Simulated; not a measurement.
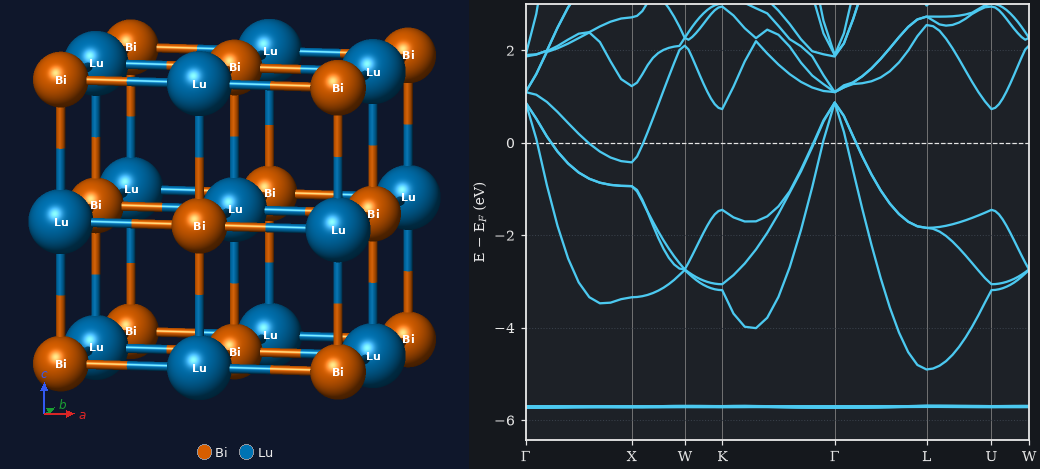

Band structure, beside the structure. Energies are counted from the Fermi level. The path runs straight from each named point to the next.

System: rocksalt LuBi, space group Fm-3m (No. 225), 2 atoms in the primitive cell.

Space group Fm-3m (No. 225). a = 6.204 Å, b = 6.204 Å, c = 6.204 Å, α = 90.00°, β = 90.00°, γ = 90.00°
| atom | site | symmetry | x | y | z |
| --- | --- | --- | --- | --- | --- |
| Bi | 4a | m-3m | 0.0000 | 0.0000 | 0.0000 |
| Lu | 4b | m-3m | 0.5000 | 0.0000 | 0.0000 |

Method: LDA, all-electron LAPW, no spin polarisation, no spin-orbit coupling, 8×8×8 k mesh, Fermi-Dirac smearing of 0.05 eV.

Does this material conduct, going by its bands?

Answer. A metal: 4 bands cross the Fermi level along this path.

Which levels at L lie nearest to the Fermi level?

Answer. At L the nearest levels lie 1.84 eV below and 2.55 eV above the Fermi level.

On which lines of the path do bands cross the Fermi level?

Answer. Bands cross the Fermi level on Γ–X, X–W, K–Γ and Γ–L, and not on W–K, L–U and U–W.

Spin-orbit coupling is left out, which matters for Bi and Lu. Semilocal functionals put the filled 4f levels of Lu too high. The cell is at −4 GPa in this functional. The cell comes from a database of computed structures, and whether it is the stable form of this composition wasn't checked. Bands are joined in order of energy, so crossings between the computed points show as kinks or gaps.

The LDA band structure behind this (2 atoms in its input) needed 26 s of wall time on one thread of Arm Neoverse V2, with a peak memory of 0.32 GiB. The command was `dft run input.yaml --threads 1 --pin off --max-ram 3072MiB --backend cpu --events-out ev --progress --plain --runs-dir out`. The host was shared, so the time is rough. The program was a development build.
